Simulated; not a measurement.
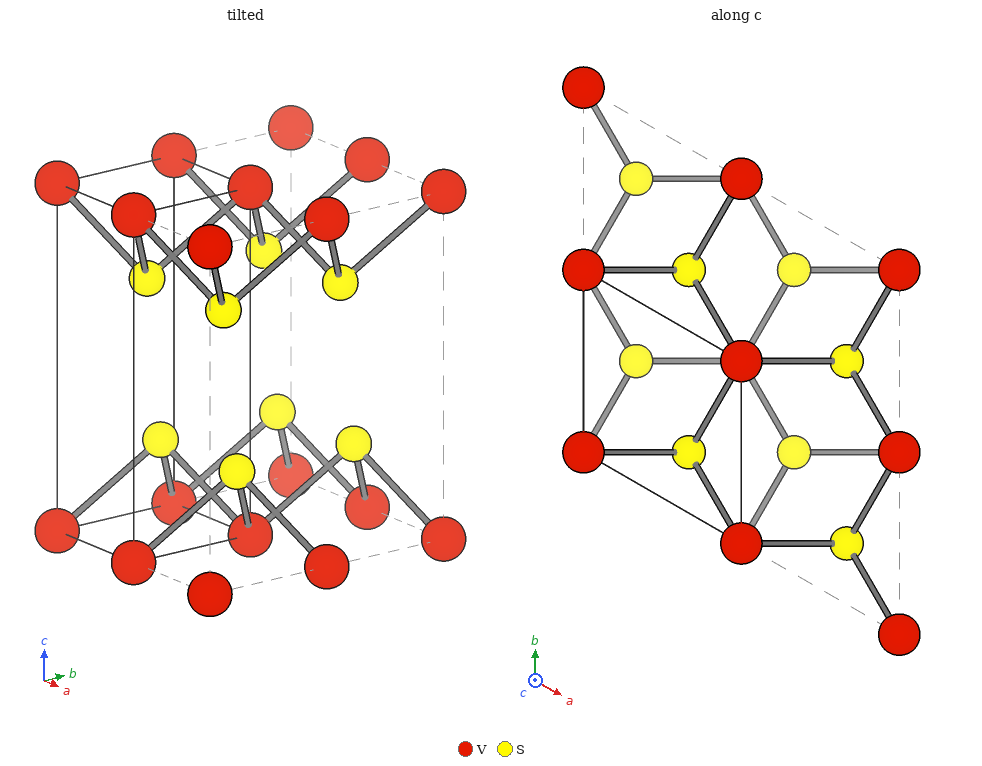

Ball-and-stick drawing of the structure, looking slightly off an axis and along the c axis. The picture spans 2×2×1 cells, one conventional unit cell being drawn with solid lines.

What structure is drawn here?

Chemical formula VS₂. The space group is P-3m1 (No. 164); the lattice is primitive hexagonal. The structure is of the kind named cadmium iodide (CdI₂, 1T) type. The cell has 3 atoms, namely 1 V, 2 S. V bonds to six S in an octahedral arrangement. S is coordinated by three V in a trigonal pyramidal arrangement. The bonds build VS2 layers parallel to (001).

It derives from a structure listed in the Materials Project. The cell was then strained or its atoms displaced on purpose. It was run through an electronic-structure code as a DFT input.

At this level of theory the run's own cell isn't at rest (stretched, at -13 GPa and force components up to 1.5 eV/Å), so its distances can differ from those at equilibrium, the more so the softer the solid.

Run time: the run behind this (3 atoms in its input) took 2.6 s of wall time on 2 threads of Arm Neoverse V1, with a peak memory of 0.35 GiB. The host was shared, so the time is rough. The program was a development build.
